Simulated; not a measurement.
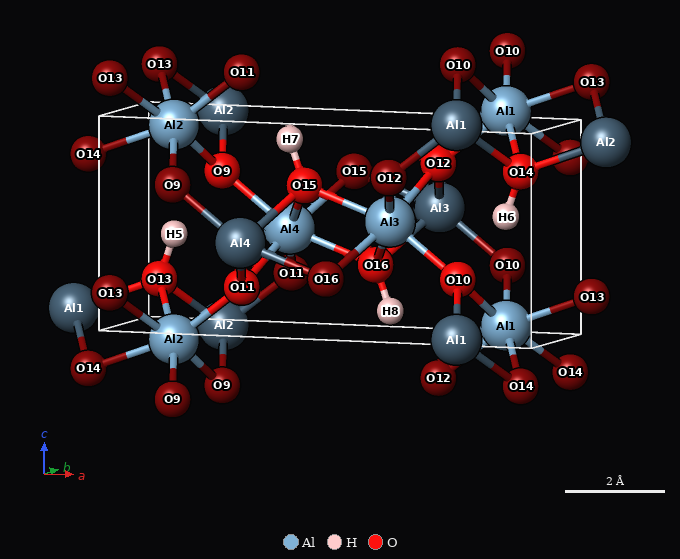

**Figure 1.** The structure as given in the input (ball-and-stick view of the cell of the calculation, seen slightly off an axis; neighbours outside the cell are drawn fainter; atoms are numbered from 1 in the order of the input).

# Single-point calculation of AlHO$_{2}$

The run: single-point calculation of AlHO$_{2}$ (Pnma, 16 atoms in the cell). Method and program: DFT PBEsol, scalar-relativistic, plane waves, PAW, no spin polarisation.

The structure derives from an entry of the Crystallography Open Database. Figures and captions count atoms from 1; the log counts them from 0 in places.

## Input
```yaml
crystal:
  lattice:
    - [9.4253, 0.0, 0.0]
    - [0.0, 2.8452, 0.0]
    - [0.0, 0.0, 4.4007]
  atoms:
    - { symbol: Al, position: [0.85544, 0.75, 0.04476] }
    - { symbol: Al, position: [0.14456, 0.25, 0.95524] }
    - { symbol: Al, position: [0.64456, 0.25, 0.54476] }
    - { symbol: Al, position: [0.35544, 0.75, 0.45524] }
    - { symbol: H, position: [0.0876, 0.75, 0.4095] }
    - { symbol: H, position: [0.9124, 0.25, 0.5905] }
    - { symbol: H, position: [0.4124, 0.25, 0.9095] }
    - { symbol: H, position: [0.5876, 0.75, 0.0905] }
    - { symbol: O, position: [0.19882, 0.75, 0.71228] }
    - { symbol: O, position: [0.80118, 0.25, 0.28772] }
    - { symbol: O, position: [0.30118, 0.25, 0.21228] }
    - { symbol: O, position: [0.69882, 0.75, 0.78772] }
    - { symbol: O, position: [0.0535, 0.75, 0.19698] }
    - { symbol: O, position: [0.9465, 0.25, 0.80302] }
    - { symbol: O, position: [0.4465, 0.25, 0.69698] }
    - { symbol: O, position: [0.5535, 0.75, 0.30302] }
basis:
  ecutwfc: 420
kpoints:
  mp_grid: { grid: [2, 6, 4] }
hamiltonian:
  xc: pbesol
scf:
  occupations: { method: gaussian, width: 0.1 }
output:
  forces: true
  stress: true
  eigenvalues: true
```

Machine: 4 threads of AMD EPYC (Zen 5), 128 GiB of memory available, shared host.

Launched with:
```bash
dft run input.yaml --threads 4 --pin off --max-ram 10240MiB --backend cpu --events-out ev --progress --plain --runs-dir out
```

## Output
```
Engine: dft, x86_64-unknown-linux-gnu
Pseudopotentials: kind: paw
Pseudopotential: Al, paw, valence charge 3, recommended cutoff 420 eV (normal), Al.paw
Pseudopotential: H, paw, valence charge 1, recommended cutoff 420 eV (normal), H.paw
Pseudopotential: O, paw, valence charge 6, recommended cutoff 420 eV (normal), O.paw
Functional definition: PBEsol
  exchange = pbesol_x
  correlation = pbesol_c
Crystal: 16 atoms, lattice volume = 118.013 Å³
Basis set: ecut = 420 eV, 2313 PW (Γ), exchange–correlation on 128×40×60 points (8 copies of the dense FFT grid, shifted against one another)
Bands: 48, of which v1, the nominal top of the filled ones, is band 32 counted from 1 (31 counted from 0)
Symmetry: 8 space group operations
Space group: Pnma (ITA 62), of the structure as read, at distance tolerance 4.9e-5 Å
k-points: 24 of 48
Non-local potential: Al, projectors of the file, l = 0: 2, l = 1: 2, l = 2: 1
Non-local potential: H, projectors of the file, l = 0: 2, l = 1: 1
Non-local potential: O, projectors of the file, l = 0: 2, l = 1: 2, l = 2: 1
PAW form: soft (Blöchl's): semilocal exchange-correlation on the pseudo side does not see the compensation charge
PAW frozen core: Al, regenerated for the run's functional, and the local potential with it (the file was generated under x = pbe(κ = 0.804, μ = 0.2195149727645171), c = pbe(β = 0.06672455060314922))
PAW frozen core: O, regenerated for the run's functional, and the local potential with it (the file was generated under x = pbe(κ = 0.804, μ = 0.2195149727645171), c = pbe(β = 0.06672455060314922))
PAW one-centre angular grid: Al, 110 points (default); XC on 64 Gauss nodes
PAW one-centre angular grid: H, 110 points (default); XC on 64 Gauss nodes
PAW one-centre angular grid: O, 110 points (default); XC on 64 Gauss nodes
Initial density: superposition of atomic densities (neutral atoms: chi_scale 0, normalization atom), corrected by the library's trained network
Initial wavefunctions: pseudopotential atomic-orbital guess
Functional: x = pbesol(κ = 0.804, μ = 0.12345679012345678), c = pbesol(β = 0.046)
SCF iter   1: F=—  HF=-6665.116305 eV  |F-HF|=—  |Δ(HF+E_count)|=         —  Δρ=1.39e-2  dr2=1.70e-1  ethr=1.77e-3  ⟨swp⟩=7.7  Hψ=5889  notcnv=0  defer=27
preconditioner: auto → Resta (q_TF=auto, 2.464 Å⁻¹)  ε∞=3.3  [insulator: Δε(μ)=5.528 eV  Ē_g=18.074 eV  σ=0.100 eV  W_gap=1.00  n_scr=26 (ndim 8)  ℏωp=27.3 eV  f_vac=0.001  D(μ)=0.00/eV (n_scr^D=0)  ε∞_Penn≈3.3]
SCF iter   2: F=—  HF=-6665.062823 eV  |F-HF|=—  |Δ(HF+E_count)|=   5.35e-2  Δρ=2.43e-3  dr2=3.59e-3  ethr=2.65e-4  ⟨swp⟩=2.5  Hψ=2117  notcnv=0  defer=219
SCF iter   3: F=—  HF=-6665.062838 eV  |F-HF|=—  |Δ(HF+E_count)|=   1.45e-5  Δρ=1.25e-3  dr2=1.07e-3  ethr=5.62e-6  ⟨swp⟩=1.8  Hψ=1202  notcnv=0  defer=30
automatic band count: iteration 3 solves 40 bands in place of 48: the levels show a gap, and the empty bands left out lie too high to hold charge; the band table lists the bands solved (type scf.n_extra_bands for more)
SCF iter   4: F=—  HF=-6665.062922 eV  |F-HF|=—  |Δ(HF+E_count)|=   8.49e-5  Δρ=2.98e-4  dr2=7.62e-5  ethr=1.68e-6  ⟨swp⟩=2.2  Hψ=1551  notcnv=0  defer=30
SCF iter   5: F=—  HF=-6665.062848 eV  |F-HF|=—  |Δ(HF+E_count)|=   7.40e-5  Δρ=8.88e-5  dr2=5.38e-6  ethr=1.19e-7  ⟨swp⟩=2.0  Hψ=1470  notcnv=0  defer=30
SCF iter   6: F=—  HF=-6665.062852 eV  |F-HF|=—  |Δ(HF+E_count)|=   3.74e-6  Δρ=1.88e-5  dr2=2.91e-7  ethr=8.41e-9  ⟨swp⟩=2.3  Hψ=1648  notcnv=0  defer=30
SCF iter   7: F=-6665.062852 eV  HF=-6665.062852 eV  |F-HF|=3.40e-9  |Δ(HF+E_count)|=   6.10e-8  Δρ=3.36e-6  dr2=8.98e-9  ethr=1.56e-10  ⟨swp⟩=8.5  Hψ=4150  notcnv=0
SCF 1 converged in 7 iterations: F = -6665.062852 eV  dr2 = 8.98e-9
  greatest PAW one-centre occupation: 0.861 electrons in one spin orbital (limit 2), on the O atom at site 15 (counted from 0), in its partial waves of l = 0
```

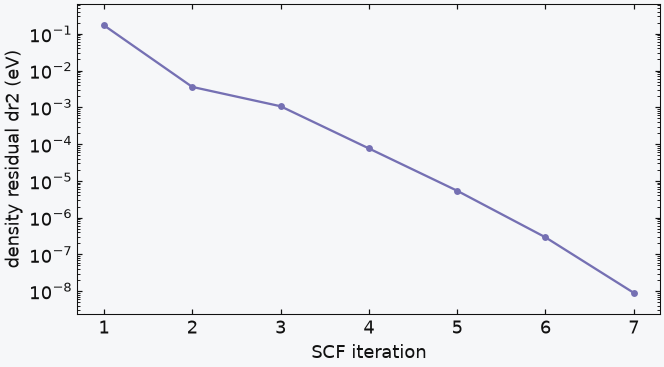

**Figure 2.** Convergence of the self-consistent field: density residual dr2 against the SCF iteration. The residual falls at every step.

```
SCF converged after 7 iterations
Free energy (F): -6665.062852 eV
Harris-Foulkes:  -6665.062852 eV  (|F-HF|=3.40e-9)
Internal energy: -6665.062852 eV  (E = F + TS)
E sigma→0 (E₀):  -6665.062852 eV
Fermi energy:    8.956767 eV
--- Per-component energies (eV) ---
  E_band       = -49.802136
  E_kinetic    = 1585.686135
  E_local      = -2876.420006  (includes V_loc(G=0)·N_el)
  E_nonlocal   = 430.728967
  E_hartree    = 1022.098131
  E_xc         = -786.116818
  E_vxc        = -924.632005  (∫ρ·V_xc dr)
  E_paw        = -3045.538601  (= ΣΔE_a)
  E_vpaw       = -309.379077  (= ΣTr[D̂ρ^β])
  E_aug_tail   = 0.015627  (compensation charges beyond the density's cutoff)
  E_ewald      = -2995.875147
  E_core_change = 0.358859  (= ΣΔE_core)
  E_smearing   = -0.000000  (= −TS)
  E_closure    = -0.000000  (closes the sum)
  Σ components = -6665.062852   (vs F -6665.062852, Δ=0.00e0)
--- Forces (eV/Å), atoms counted from 1 ---
  atom   1  Al     0.03061799     0.00000000     0.00864724
  atom   2  Al    -0.03061799    -0.00000000    -0.00864724
  atom   3  Al    -0.03061799     0.00000000     0.00864724
  atom   4  Al     0.03061799    -0.00000000    -0.00864724
  atom   5  H      0.29890429    -0.00000000     0.77025711
  atom   6  H     -0.29890429     0.00000000    -0.77025711
  atom   7  H     -0.29890429    -0.00000000     0.77025711
  atom   8  H      0.29890429     0.00000000    -0.77025711
  atom   9  O     -0.05785968     0.00000000    -0.13353481
  atom  10  O      0.05785968    -0.00000000     0.13353481
  atom  11  O      0.05785968     0.00000000    -0.13353481
  atom  12  O     -0.05785968    -0.00000000     0.13353481
  atom  13  O     -0.22933853    -0.00000000    -0.63508934
  atom  14  O      0.22933853     0.00000000     0.63508934
  atom  15  O      0.22933853    -0.00000000    -0.63508934
  atom  16  O     -0.22933853     0.00000000     0.63508934
  max |Σ_I F_I| component: 5.55e-17 eV/Å
--- Stress (GPa, compression-positive) ---
        0.893192       0.000000      -0.000000
        0.000000       1.200189      -0.000000
       -0.000000      -0.000000       4.285465
  P = ⅓ Tr σ = 2.1263 GPa (21.263 kbar)
--- Band table (eV; the first three rows and the last of 24) ---
  k-point 0: bands = ["-13.8102", "-13.4301", "-12.5488", "-12.0653", "-10.9621", "-10.7992", "-10.2203", "-10.1030", "-2.3750", "-2.0117", "-0.4594", "0.7026", "0.8953", "1.5831", "1.6899", "2.2282", "3.2673", "3.3446", "3.3560", "3.5662", "3.7241", "3.8429", "4.2867", "4.2878", "4.9132", "4.9317", "5.2095", "5.3834", "5.4971", "5.8197", "5.8536", "6.1431", "11.7705", "14.3020", "14.4476", "14.9103", "15.2076", "16.4786", "16.4910", "16.7959"]
  k-point 1: bands = ["-13.6021", "-13.2881", "-12.4779", "-12.2218", "-11.1070", "-10.7487", "-10.4370", "-10.4013", "-1.9167", "-1.8061", "-0.2198", "0.1330", "0.4401", "1.7187", "1.8687", "2.5971", "3.1591", "3.2305", "3.4896", "3.7025", "3.7796", "4.4207", "4.5985", "4.6862", "4.7986", "4.8584", "5.1071", "5.2163", "5.2187", "5.4347", "5.6852", "5.9382", "12.7303", "14.3540", "14.5871", "14.9681", "15.4107", "15.5052", "16.6649", "17.0190"]
  k-point 2: bands = ["-13.1936", "-13.1936", "-12.4838", "-12.4838", "-10.9605", "-10.9605", "-10.6650", "-10.6650", "-1.6160", "-1.6160", "-0.0103", "-0.0103", "1.0826", "1.0826", "1.7414", "1.7414", "3.7479", "3.7479", "3.7682", "3.7682", "4.3352", "4.3352", "4.6364", "4.6364", "4.8725", "4.8725", "4.9427", "4.9427", "5.3093", "5.3093", "5.5366", "5.5366", "14.1556", "14.1556", "14.9106", "14.9106", "15.5504", "15.5504", "15.6724", "15.6724"]
  k-point 23: bands = ["-12.2536", "-12.2536", "-12.2536", "-12.2536", "-10.3234", "-10.3234", "-10.3234", "-10.3234", "-0.9753", "-0.9753", "-0.9753", "-0.9753", "0.5987", "0.5987", "0.5987", "0.5987", "2.3893", "2.3893", "2.3893", "2.3893", "3.2099", "3.2099", "3.2099", "3.2099", "4.4894", "4.4894", "4.4894", "4.4894", "5.3441", "5.3441", "5.3441", "5.3441", "15.9114", "15.9114", "15.9114", "15.9114", "16.5449", "16.5449", "16.5449", "16.5449"]
```

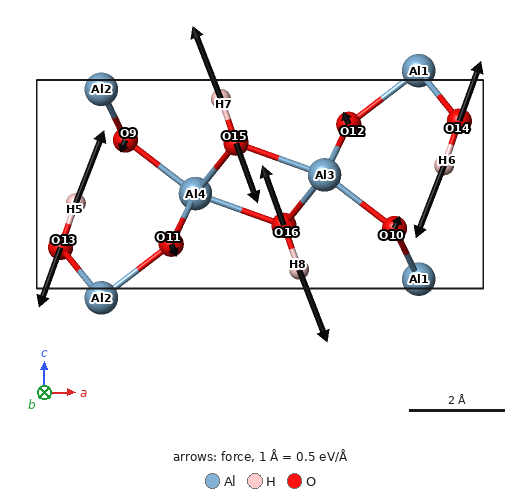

**Figure 3.** Forces on the atoms as black arrows (ball-and-stick view of the cell of the calculation, along the b axis; atoms are numbered from 1 in the order of the input); the smallest are left out. The largest act on all 4 H atoms (0.83 eV/Å); O13, O14, O15, O16 (0.68 eV/Å). The geometry is not a stationary point of this energy.

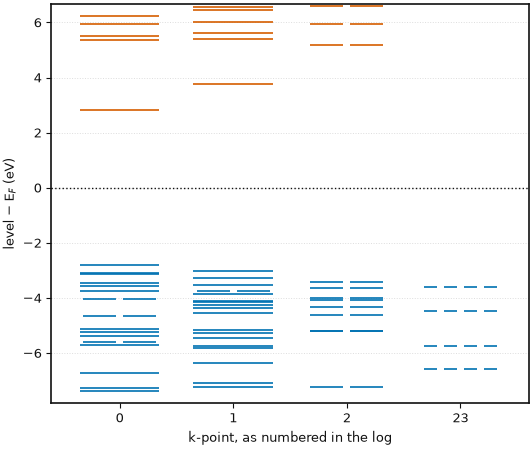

**Figure 4.** Kohn–Sham levels near the Fermi level (dotted) at the few k-points that the log prints; levels within 0.02 eV of each other stand side by side. Among these points the highest filled and lowest empty levels are 5.63 eV apart, which is the gap on the mesh.

## Key numbers

- outcome: converged
- space group (tolerance 0.01 Å): Pnma (62)
- electrons treated: 64
- free energy: −6665.0629 eV
- Fermi energy: 8.957 eV
- gap on the k-point mesh: 5.63 eV
- pressure: 2.13 GPa
- largest force (length of the vector): 0.826 eV/Å
- wall time: 0.98 s (CPU time 3.2 s)
- peak memory: 0.52 GiB
